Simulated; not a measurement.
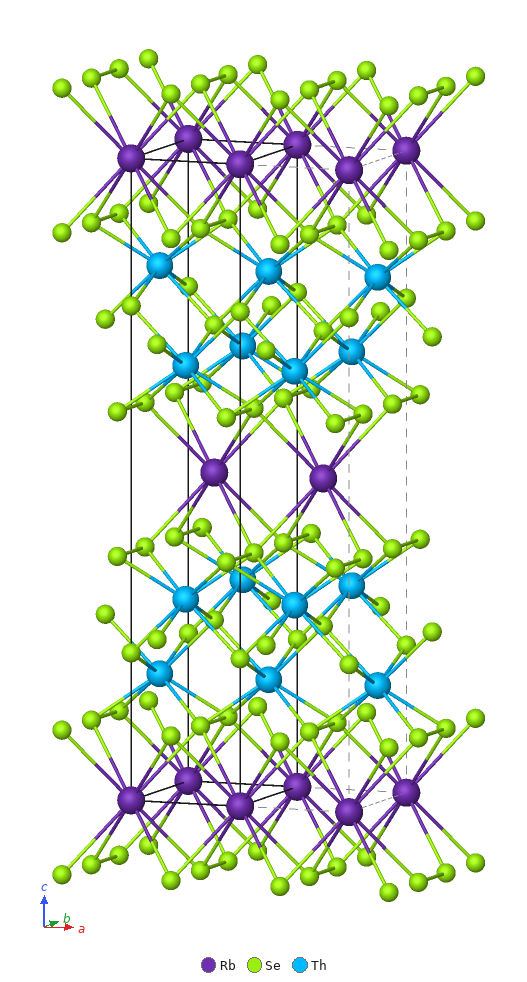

We look at a ball-and-stick model of the crystal slightly off an axis. The conventional unit cell (solid box) is repeated to 2×1×1 cells. A few atoms beyond the faces are included.

Summary of the structure:

The stoichiometry is RbTh$_{2}$Se$_{6}$. It belongs to space group Immm (No. 71) and has a body-centred orthorhombic lattice. The cell has 18 atoms, namely 2 Rb, 4 Th, 12 Se. Taking every contact within bonding distance, one finds Rb 8, Th 8 and Se 4 to 5 (mean 4.7).

The structure was taken from a structure listed in the Materials Project. It was relaxed with DFT PBE, scalar-relativistic, plane waves, PAW under a constraint or pressure on the cell, so some stress remains.

Cost: a run of the PBE fixed-volume relaxation behind this took 82 s of wall time on 4 threads of Intel Xeon Platinum 8259CL (Skylake/Cascade Lake). Shared host; development build.
